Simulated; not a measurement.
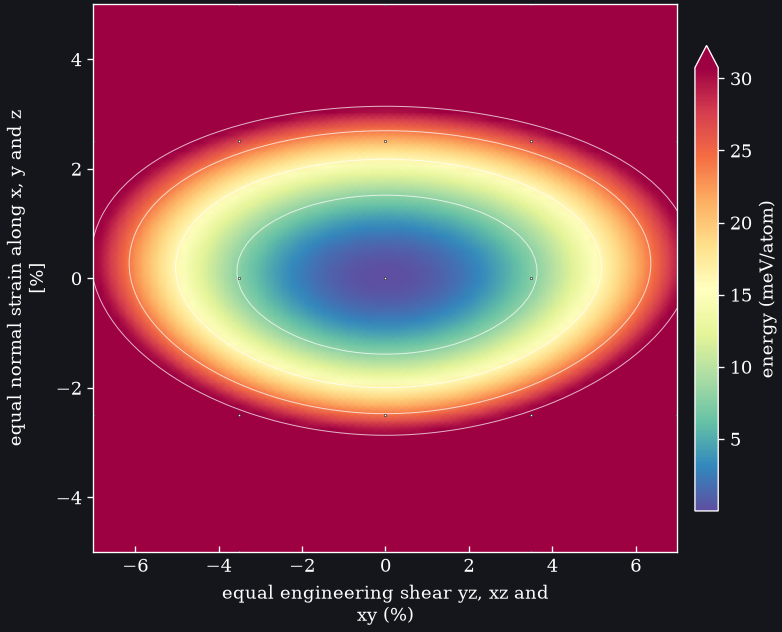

MgSe (P6_3mc, No. 186; 4 atoms in the cell). The energy is mapped over two homogeneous strains (x along [1 0 0], y along [1 2 0], z along [0 0 1] of the conventional cell). The first coordinate is: equal engineering shear yz, xz and xy; the second: equal normal strain along x, y and z. Nothing is relaxed (fractional coordinates fixed). Grid: 5 × 5 points. Points are written as (first, second). All energies are given in meV/atom relative to the lowest grid point. These are results of DFT LDA, scalar-relativistic, plane waves, PAW, not measurements. Settings: cutoff 520 eV, k-mesh 6×6×4 in the order of the run's cell vectors, gaussian smearing 0.05 eV, no spin polarisation.

Drawn: a smooth colour map with a few white contour lines, dots at the grid points, one colour for all values above the top of the scale. Between grid points the surface is interpolated.

### Where is the minimum, and how stiff is the crystal against these two strains (in GPa)?

The interpolated minimum is at 0.0 % and 0.0 %. Divided by the cell volume of 101.2 Å³, the second derivatives of the energy there are about 79 GPa along the first strain and 460 GPa along the second, with a cross term of about 0 GPa (clamped ions). Round the minimum the two coordinates are nearly uncoupled.

Timing: the run behind this (4 atoms in its input) took 7.6 min on one thread of Intel Xeon Platinum 8259CL (Skylake/Cascade Lake). The command was `dft run input.yaml --threads 1 --pin off --max-ram 2048MiB --backend cpu --events-out ev --progress --plain --runs-dir out`. The host was shared with other jobs. The program was a development build.
